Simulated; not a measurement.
# Calculations on MnAs

### Relaxation

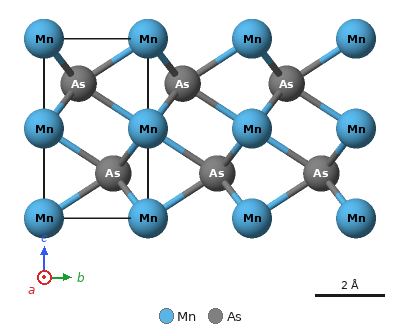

This is the input geometry for a relaxation of crystalline MnAs (set up in P6_3/mmc). Style: ball-and-stick. Shown: the cell of the calculation, repeated 1 × 3 × 1 with one cell outlined, along the a axis.

Case: volume × 0.94, shape and atoms relaxed.

The calculation used DFT PBEsol, scalar-relativistic, plane waves, PAW.

The input:
```yaml
crystal:
  lattice:
    - [3.4993195985, 0.0, 0.0]
    - [-1.7496597993, 3.0304996683, 0.0]
    - [0.0, 0.0, 5.2334608611]
  atoms:
    - { symbol: Mn, position: [0.0, 0.0, 0.0], spin: 2.66 }
    - { symbol: Mn, position: [0.0, 0.0, 0.5], spin: 2.66 }
    - { symbol: As, position: [0.3333333333, 0.6666666667, 0.25] }
    - { symbol: As, position: [0.6666666667, 0.3333333333, 0.75] }
basis:
  ecutwfc: 420
kpoints:
  mp_grid: { grid: [12, 12, 8] }
hamiltonian:
  xc: pbesol
scf:
  occupations: { method: gaussian, width: 0.1 }
output:
  forces: true
  stress: true
  eigenvalues: true
  populations: true
magnetization:
  spin_polarized: true
relax:
  adjacent_minimum: "off"
  f_tol: 0.01
  max_steps: 30
  cell: { stress_tol: 0.1, fix: [volume] }
```

Run as
```bash
dft run input.yaml --threads 1 --pin off --max-ram 2560MiB --backend cpu --events-out ev --progress --plain --runs-dir out
```

**Where does the relaxation end?**

No atom moves by more than 0.005 Å relative to the cell. The drawn cell changes at constant volume: a = b 3.499 → 3.492 Å (−0.2 %), c 5.233 → 5.257 Å (+0.4 %). Among the contacts that change: Mn1–Mn2 2.617 → 2.628 Å. The space group stays P6_3/mmc (No. 194). After 2 accepted moves (3 points after the start) the energy has fallen by 0.6 meV per cell of the calculation. All forces vanish by symmetry, so only the cell relaxes. Pressure: 6.96 GPa at the start and 6.89 GPa at the end. At 1 point the geometry stayed and the basis and grid were re-selected for the new cell (energy shift of less than 0.05 meV per cell of the calculation at most each time).

### Relaxation

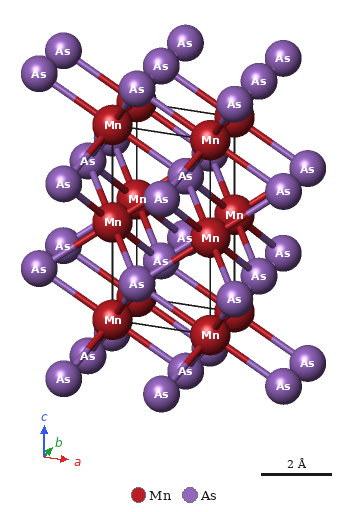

Solid MnAs (set up in P6_3/mmc) (coarse preliminary run), before the relaxation. The picture is a ball-and-stick view of the cell of the calculation, seen slightly off an axis.

The calculation used DFT PBEsol, scalar-relativistic, plane waves, PAW.

The input:
```yaml
crystal:
  lattice:
    - [3.71, 0.0, 0.0]
    - [-1.855, 3.212954248, 0.0]
    - [0.0, 0.0, 5.691]
  atoms:
    - { symbol: Mn, position: [0.0, 0.0, 0.0], spin: 3.43 }
    - { symbol: Mn, position: [0.0, 0.0, 0.5], spin: 3.43 }
    - { symbol: As, position: [0.3333333333, 0.6666666667, 0.25], spin: -0.13 }
    - { symbol: As, position: [0.6666666667, 0.3333333333, 0.75], spin: -0.13 }
basis:
  ecutwfc: 420
kpoints:
  mp_grid: { grid: [6, 6, 4] }
hamiltonian:
  xc: pbesol
scf:
  occupations: { method: gaussian, width: 0.1 }
output:
  forces: true
  stress: true
  eigenvalues: true
  populations: true
magnetization:
  spin_polarized: true
relax:
  adjacent_minimum: "off"
  f_tol: 0.05
  max_steps: 80
  cell: { stress_tol: 0.5 }
```

Run as
```bash
dft run input.yaml --threads 1 --pin off --max-ram 2560MiB --backend cpu --events-out ev --progress --plain --runs-dir out
```

What does the optimiser find from here?

Answer. The energy falls by 69.2 meV per atom in 3 accepted moves (4 points after the start). All forces vanish by symmetry, so only the cell relaxes. Pressure: −8.82 GPa at the start and 0.11 GPa at the end. The SCF was repeated once at an unchanged geometry on a basis and grid sized afresh for the cell, which shifted the energy by 0.4 meV per atom at most. No atom moves by more than 0.005 Å relative to the cell. The drawn cell changes as follows: a = b 3.710 → 3.580 Å (−3.5 %), c 5.691 → 5.347 Å (−6.0 %); the volume changes by −12.5 %. Some distances before and after: Mn1–Mn2 2.846 → 2.674 Å, Mn1–As3 2.571 → 2.462 Å. The space group stays P6_3/mmc (No. 194). Cost: 100 s on 1 thread of Intel(R) Xeon(R) Processor @ 2.50GHz (Skylake/Cascade Lake) (shared host), peak memory 0.46 GiB.

After the run, drawn alike:

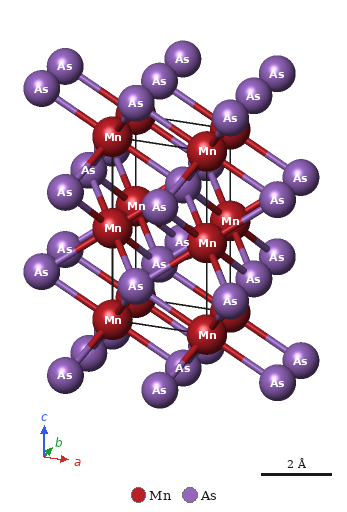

### A change

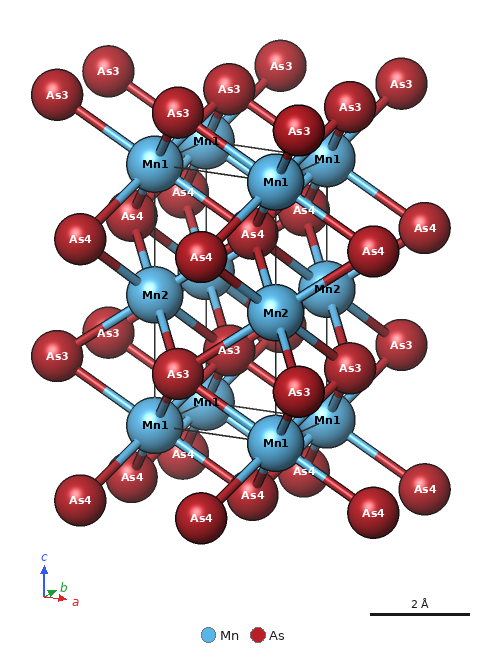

The starting point is solid MnAs (set up in P6_3/mmc). The picture is a ball-and-stick view of the cell of the calculation, seen slightly off an axis.

Level of theory: DFT PBEsol, scalar-relativistic, plane waves, PAW. Settings: plane-wave cutoff 420 eV; k-point mesh 12 × 12 × 8; occupations gaussian; smearing width 0.1 eV; collinear spin.

Now this is done to it. The volume is changed by +6.0 %. The cell's shape and the atoms are relaxed at that volume.

Q: What does the calculation give for the changed structure?

A: Cell: a = b 3.575 → 3.642 Å (+1.9 %), c 5.335 → 5.447 Å (+2.1 %). Volume +6.0 %. No atom moves by more than 0.005 Å relative to the cell. Some distances before and after: As–Mn 2.457 → 2.505 Å. The space group stays P6_3/mmc (No. 194). Energy change: +13.8 meV per atom. Pressure: 0.0 GPa before, −4.9 GPa after. The absolute magnetisation per cell goes from 5.42 to 6.07 μB (net moment 4.90 and 5.45 μB).

Drawn alike, the variant:

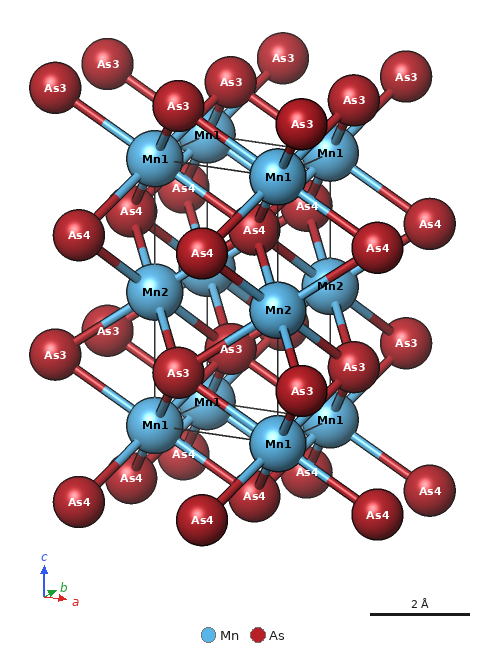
